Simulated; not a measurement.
# Run report: BeSe, single-point calculation

System: BeSe (2 atoms in the cell).
Method: independent-particle optics of PBE with spin-orbit coupling bands, plane waves, PAW.

The structure derives from an entry of the Crystallography Open Database. The geometry comes from this level: r2SCAN.

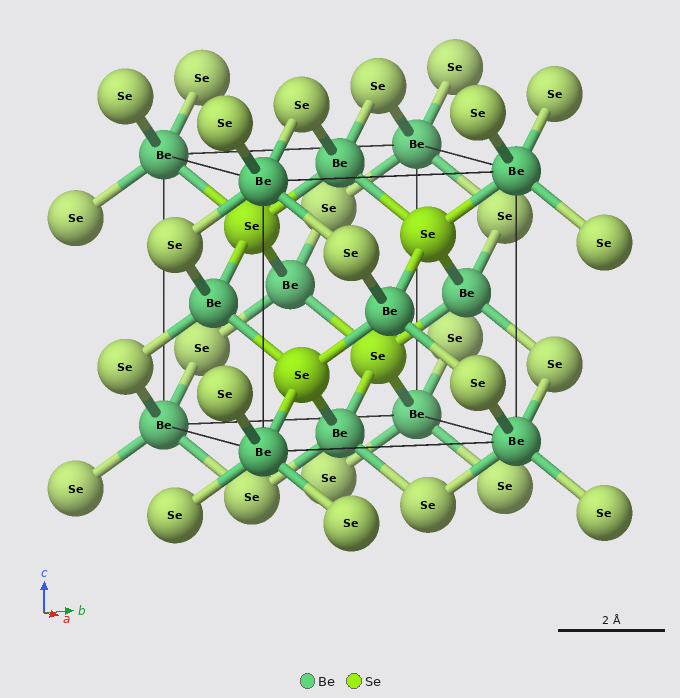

Fig. 1: The input geometry (ball-and-stick view of the cell 4 times as large as that of the calculation, set on its symmetry axes, seen slightly off an axis; neighbours outside the cell are drawn fainter). An atom can appear more than once, as a periodic image.

### Input file
```yaml
crystal:
  lattice:
    - [0.0, 2.5810355899, 2.5810355899]
    - [2.5810355899, 0.0, 2.5810355899]
    - [2.5810355899, 2.5810355899, 0.0]
  atoms:
    - { symbol: Be, position: [0.0, 0.0, 0.0] }
    - { symbol: Se, position: [0.25, 0.25, 0.25] }
kpoints:
  mp_grid: { grid: [6, 6, 6] }
hamiltonian:
  xc: pbe
scf:
  occupations: { method: fixed }
  n_extra_bands: 24
magnetization:
  noncollinear: true
  spin_orbit: true
output:
  optics: { e_range: [0, 15], de: 0.05, sigma: 0.1, bands: scf }
```

Command:
```bash
dft run input.yaml --threads 4 --pin off --max-ram 3686MiB --backend cpu --events-out ev --progress --plain --runs-dir out
```

### Output
```
scf.n_extra_bands = 24 over 18 filled bands (N_el = 18.0): the run solves 42 bands
Engine: dft, aarch64-unknown-linux-gnu
Pseudopotentials: kind: paw_fr
Pseudopotential: Be, paw_fr, valence charge 2, recommended cutoff 420 eV (normal), Be.paw#standard-fr
Pseudopotential: Se, paw_fr, valence charge 16, recommended cutoff 420 eV (normal), Se.paw#standard-fr
Functional definition: PBE
  parameter kappa = 0.804
  parameter beta = 0.06672455060314922
  exchange = pbe_x(kappa = kappa, mu = beta*pi^2/3)
  correlation = pbe_c(beta = beta)
non-collinear run that drives no moment, with spin-orbit: no starting moment large enough to seed its density (crystal.atoms[].spin), no starting occupations that ask for one, no magnetisation constraint and no magnetic field, so the semilocal B_xc is pinned to zero
Crystal: 2 atoms, lattice volume = 34.388 Å³
Basis set: ecut = 420 eV, 645 PW (Γ)
Bands: 42, of which v1, the nominal top of the filled ones, is band 18 counted from 1 (17 counted from 0)
Symmetry: 24 space group operations + 24 with time reversal
Magnetic group: BNS 216.75 (UNI 1577), of the structure as read, at distance tolerance 3.3e-5 Å
k-points: 16 of 216 (time reversal used)
Projection manifold: j_resolved (fully-relativistic pseudo-atomic orbitals)
Non-local potential: Be, projectors of the file, l = 0: 2, l = 1: 4, l = 2: 2
Non-local potential: Se, projectors of the file, l = 0: 2, l = 1: 4, l = 2: 6, l = 3: 2
PAW form: soft (Blöchl's): semilocal exchange-correlation on the pseudo side does not see the compensation charge
PAW one-centre angular grid: Be, 110 points (default); XC on 64 Gauss nodes
PAW one-centre angular grid: Se, 590 points (default); XC on 96 Gauss nodes
Initial density: superposition of atomic densities (chi_scale 0.1, normalization cell, long waves kept (reshape's long-wave potential 0.00 eV rms))
Initial wavefunctions: pseudopotential atomic-orbital guess
Functional: x = pbe(κ = 0.804, μ = 0.2195149727645171), c = pbe(β = 0.06672455060314922)
SCF iter   1: F=—  HF=-5563.698594 eV  |F-HF|=—  |Δ(HF+E_count)|=         —  Δρ=3.61e-2  dr2=4.37e-1  dr2_m=0.00e0 (ungated)  ethr=3.10e-3  |M|=0.00e0 ∫|m|=0.00e0 μB  |m|>n=0.0e0 m-floor=0.0e0 τ_xc=0.0e0  β_m=0.30  ⟨swp⟩=4.9  Hψ=3397  notcnv=0  defer=296
preconditioner: auto → none  [insulator: Δε(μ)=2.607 eV  Ē_g=19.556 eV  n_scr=14 (ndim 8)  ℏωp=17.9 eV  f_vac=0.000  ε∞_Penn≈1.8]
SCF iter   2: F=—  HF=-5563.627167 eV  |F-HF|=—  |Δ(HF+E_count)|=   7.14e-2  Δρ=2.39e-2  dr2=1.77e-1  dr2_m=0.00e0 (ungated)  ethr=2.43e-3  |M|=0.00e0 ∫|m|=0.00e0 μB  |m|>n=0.0e0 m-floor=0.0e0 τ_xc=0.0e0  β_m=0.56  ⟨swp⟩=1.8  Hψ=848  notcnv=0  defer=306
SCF iter   3: F=—  HF=-5563.594562 eV  |F-HF|=—  |Δ(HF+E_count)|=   3.26e-2  Δρ=2.34e-3  dr2=1.55e-3  dr2_m=0.00e0 (ungated)  ethr=9.84e-4  |M|=0.00e0 ∫|m|=0.00e0 μB  |m|>n=0.0e0 m-floor=0.0e0 τ_xc=0.0e0  β_m=0.63  ⟨swp⟩=2.3  Hψ=566  notcnv=0  defer=306
SCF iter   4: F=—  HF=-5563.595082 eV  |F-HF|=—  |Δ(HF+E_count)|=   5.21e-4  Δρ=1.02e-3  dr2=2.18e-4  dr2_m=0.00e0 (ungated)  ethr=8.60e-6  |M|=0.00e0 ∫|m|=0.00e0 μB  |m|>n=0.0e0 m-floor=0.0e0 τ_xc=0.0e0  β_m=0.60  ⟨swp⟩=2.2  Hψ=608  notcnv=0  defer=320
SCF iter   5: F=—  HF=-5563.595053 eV  |F-HF|=—  |Δ(HF+E_count)|=   2.97e-5  Δρ=2.13e-4  dr2=6.80e-6  dr2_m=0.00e0 (ungated)  ethr=1.21e-6  |M|=0.00e0 ∫|m|=0.00e0 μB  |m|>n=0.0e0 m-floor=0.0e0 τ_xc=0.0e0  β_m=0.71  ⟨swp⟩=2.1  Hψ=745  notcnv=0  defer=320
SCF iter   6: F=—  HF=-5563.595058 eV  |F-HF|=—  |Δ(HF+E_count)|=   5.37e-6  Δρ=2.17e-5  dr2=1.44e-7  dr2_m=0.00e0 (ungated)  ethr=3.78e-8  |M|=0.00e0 ∫|m|=0.00e0 μB  |m|>n=0.0e0 m-floor=0.0e0 τ_xc=0.0e0  β_m=0.79  ⟨swp⟩=2.0  Hψ=484  notcnv=0  defer=291
SCF iter   7: F=—  HF=-5563.595059 eV  |F-HF|=—  |Δ(HF+E_count)|=   5.76e-7  Δρ=4.64e-6  dr2=4.02e-9  dr2_m=0.00e0 (ungated)  ethr=7.98e-10  |M|=0.00e0 ∫|m|=0.00e0 μB  |m|>n=0.0e0 m-floor=0.0e0 τ_xc=0.0e0  β_m=0.85  ⟨swp⟩=2.0  Hψ=728  notcnv=0  defer=278
SCF iter   8: F=—  HF=-5563.595059 eV  |F-HF|=—  |Δ(HF+E_count)|=   8.49e-9  Δρ=4.29e-7  dr2=3.75e-11  dr2_m=0.00e0 (ungated)  ethr=2.23e-11  |M|=0.00e0 ∫|m|=0.00e0 μB  |m|>n=0.0e0 m-floor=0.0e0 τ_xc=0.0e0  β_m=0.93  ⟨swp⟩=2.6  Hψ=642  notcnv=0  defer=278
SCF iter   9: F=-5563.595059 eV  HF=-5563.595059 eV  |F-HF|=9.09e-13  |Δ(HF+E_count)|=  9.00e-11  Δρ=3.38e-8  dr2=2.18e-13  dr2_m=0.00e0 (ungated)  ethr=1.00e-12  |M|=0.00e0 ∫|m|=0.00e0 μB  |m|>n=0.0e0 m-floor=0.0e0 τ_xc=0.0e0  ⟨swp⟩=12.7  Hψ=4323  notcnv=0
SCF 1 converged in 9 iterations: F = -5563.595059 eV  dr2 = 2.18e-13
  greatest PAW one-centre occupation: 0.999 electrons in one spin orbital (limit 2), on the Se atom at site 1 (counted from 0), in its partial waves of l = 2
Optics k sum: 0 of 16 k-points
Optics k sum: 1 of 16 k-points
Optics k sum: 2 of 16 k-points
Optics k sum: 3 of 16 k-points
Optics k sum: 4 of 16 k-points
Optics k sum: 5 of 16 k-points
Optics k sum: 6 of 16 k-points
Optics k sum: 7 of 16 k-points
Optics k sum: 8 of 16 k-points
Optics k sum: 9 of 16 k-points
Optics k sum: 10 of 16 k-points
Optics k sum: 11 of 16 k-points
Optics k sum: 12 of 16 k-points
Optics k sum: 13 of 16 k-points
Optics k sum: 14 of 16 k-points
Optics k sum: 15 of 16 k-points
Optics k sum: 16 of 16 k-points
Optics k sum: 0 of 16 k-points
Optics k sum: 1 of 16 k-points
Optics k sum: 2 of 16 k-points
Optics k sum: 3 of 16 k-points
Optics k sum: 4 of 16 k-points
Optics k sum: 5 of 16 k-points
Optics k sum: 6 of 16 k-points
Optics k sum: 7 of 16 k-points
Optics k sum: 8 of 16 k-points
Optics k sum: 9 of 16 k-points
Optics k sum: 10 of 16 k-points
Optics k sum: 11 of 16 k-points
Optics k sum: 12 of 16 k-points
Optics k sum: 13 of 16 k-points
Optics k sum: 14 of 16 k-points
Optics k sum: 15 of 16 k-points
Optics k sum: 16 of 16 k-points
SCF converged after 9 iterations
Magnetization: |M| = 0.0000 μB,  M = (+0.0000, +0.0000, +0.0000) μB
Absolute magnetization: 0.0000 μB (∫|m|)
  site 0: m = (+0.0000, +0.0000, +0.0000) μB, |m| = 0.0000 μB  (R = 0.92 Å)
  site 1: m = (+0.0000, +0.0000, +0.0000) μB, |m| = 0.0000 μB  (R = 0.92 Å)
Free energy (F): -5563.595059 eV
Harris-Foulkes:  -5563.595059 eV  (|F-HF|=9.09e-13)
Internal energy: -5563.595059 eV  (E = F + TS)
E sigma→0 (E₀):  -5563.595059 eV
Fermi energy:    6.983189 eV
--- Per-component energies (eV) ---
  E_band       = -385.214605
  E_kinetic    = 139.118859
  E_local      = -2532.145861  (includes V_loc(G=0)·N_el)
  E_nonlocal   = -591.645786
  E_hartree    = 1250.178649
  E_xc         = -124.062675
  E_vxc        = -119.165285  (∫ρ·V_xc dr)
  E_paw        = -1970.816478  (= ΣΔE_a)
  E_vpaw       = 218.266705  (= ΣTr[D̂ρ^β])
  E_aug_tail   = -0.000524  (compensation charges beyond the density's cutoff)
  E_ewald      = -1734.221242
  E_smearing   = -0.000000  (= −TS)
  E_closure    = -0.000000  (closes the sum)
  Σ components = -5563.595059   (vs F -5563.595059, Δ=0.00e0)
--- Band table (eV; the first three rows and the last of 16) ---
  k-point 0: bands = ["-40.3426", "-40.3426", "-40.3426", "-40.3426", "-39.4519", "-39.4519", "-39.4483", "-39.4483", "-39.4483", "-39.4483", "-6.8889", "-6.8889", "6.5454", "6.5454", "6.9832", "6.9832", "6.9832", "6.9832", "11.1311", "11.1311", "11.8489", "11.8489", "11.8704", "11.8704", "11.8704", "11.8704", "18.8152", "18.8152", "19.3913", "19.3913", "19.3913", "19.3913", "21.3773", "21.3773", "21.3893", "21.3893", "21.3893", "21.3893", "25.6035", "25.6035", "34.4772", "34.4772"]
  k-point 1: bands = ["-40.3425", "-40.3425", "-40.3424", "-40.3424", "-39.4517", "-39.4517", "-39.4483", "-39.4483", "-39.4481", "-39.4481", "-6.6253", "-6.6253", "4.8290", "4.8290", "6.3791", "6.3791", "6.6354", "6.6356", "11.3662", "11.3662", "12.3923", "12.3923", "12.4243", "12.4285", "13.6628", "13.6628", "18.1806", "18.1854", "18.1854", "18.1962", "19.0208", "19.0208", "21.1178", "21.1178", "24.0847", "24.0849", "24.0849", "24.0988", "27.7185", "27.7185", "31.7464", "31.7464"]
  k-point 2: bands = ["-40.3425", "-40.3424", "-40.3420", "-40.3420", "-39.4514", "-39.4514", "-39.4483", "-39.4483", "-39.4477", "-39.4477", "-5.9850", "-5.9850", "2.2995", "2.2995", "5.8634", "5.8634", "6.1114", "6.1116", "11.2184", "11.2184", "12.8534", "12.8534", "12.8857", "12.8897", "16.2454", "16.2454", "18.7892", "18.7892", "18.8119", "18.8273", "18.9167", "18.9167", "22.3206", "22.3206", "26.4603", "26.4603", "26.4867", "26.5077", "28.7710", "28.7710", "29.1424", "29.1424"]
  k-point 15: bands = ["-40.3421", "-40.3421", "-40.3419", "-40.3418", "-39.4510", "-39.4509", "-39.4479", "-39.4478", "-39.4477", "-39.4477", "-5.0977", "-5.0977", "2.1665", "2.2284", "3.3996", "3.4981", "3.7529", "3.7668", "11.4520", "11.4528", "12.7590", "12.7973", "15.7097", "15.7167", "16.3836", "16.4821", "20.0660", "20.3278", "20.4718", "20.4750", "22.8565", "22.8573", "23.5892", "23.7385", "27.4536", "27.4550", "28.0558", "28.0702", "28.7022", "28.7123", "29.6768", "29.6954"]
```

### File optics_head.txt
```
# E[eV]	eps2_xx	eps2_yy	eps2_zz	eps2_xy	eps2_xz	eps2_yz	eps1_xx	eps1_yy	eps1_zz	eps1_xy	eps1_xz	eps1_yz	loss_summed_bands_xx	loss_summed_bands_yy	loss_summed_bands_zz
# format = dft-optics/6
# eps_inf(xx yy zz) = 6.424638 6.424638 6.424638
# eps_inf_bands = summed_by_request
# eps_inf_summed_bands(xx yy zz) = 6.424638 6.424638 6.424638
# k_sum = mesh_cells
# eps2_relative_error = 0.0038
# eps_inf_relative_error = 0.0037
# f_sum_n_eff(xx yy zz) = 7.992780 7.992780 7.992780 of n_electrons = 18.000000
# f_sum_n_eff_momentum_only(xx yy zz) = 8.007749 8.007749 8.007749
# loss_f_sum_n_eff(xx yy zz) = 7.994159 7.994159 7.994159
# perfect_screening_sum(xx yy zz) = 0.844349 0.844349 0.844349
# perfect_screening_sum_on_rows(xx yy zz) = 0.844349 0.844349 0.844349
# the maxima of the summed bands' own loss function (the loss_summed_bands columns) are measured between the rows too: peak_sampling_summed_bands says what part of their heights the rows count for, and missed_extrema_summed_bands lists those of which they count for under four fifths, the half width
# peak_sampling_summed_bands_xx(least_part_sampled least_sampled_at_ev n_extrema n_missed) = 9.991603e-1 6.761128827642739 5 0
# peak_sampling_summed_bands_yy(least_part_sampled least_sampled_at_ev n_extrema n_missed) = 9.991603e-1 6.761128827642738 5 0
# peak_sampling_summed_bands_zz(least_part_sampled least_sampled_at_ev n_extrema n_missed) = 9.991603e-1 6.761128827642737 5 0
# n_bands = 42
# the loss_summed_bands columns' heights are not shown to be converged in n_bands (the SCF's count)
# valid_up_to_ev = 21.360353
# least_direct_gap_ev = 4.147869e0 at k(fractional) = 0.000000 0.000000 0.000000, k_point = 0, channel = 0, bands = 17 18 (counted from 0)
# evaluated_top_ev = 75.350000
# all_electron_strengths = true
```

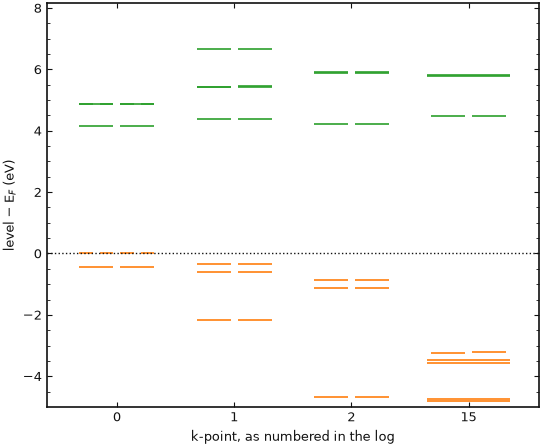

Fig. 2: Kohn–Sham levels near the Fermi level (dotted) at the few k-points that the log prints; levels within 0.02 eV of each other stand side by side. Among these points the highest filled and lowest empty levels are 4.15 eV apart; the gap on the full mesh, 2.51 eV, has an edge at a point that isn't printed.

### Results in brief

```json
{"quantity": "outcome", "value": "converged"}
{"quantity": "space group (tolerance 0.01 Å)", "value": "F-43m (216)"}
{"quantity": "electrons treated", "value": "18"}
{"quantity": "free energy", "value": "−5563.5951 eV"}
{"quantity": "Fermi energy", "value": "6.983 eV"}
{"quantity": "gap on the k-point mesh", "value": "2.51 eV"}
{"quantity": "net moment of the cell", "value": "0.00 μB"}
{"quantity": "integrated absolute moment", "value": "0.00 μB"}
{"quantity": "hardware", "value": "4 threads of Arm Neoverse V2, 24 GiB of memory available, shared host"}
{"quantity": "wall time", "value": "7.8 s (CPU time 30 s)"}
{"quantity": "peak memory", "value": "0.69 GiB"}
```
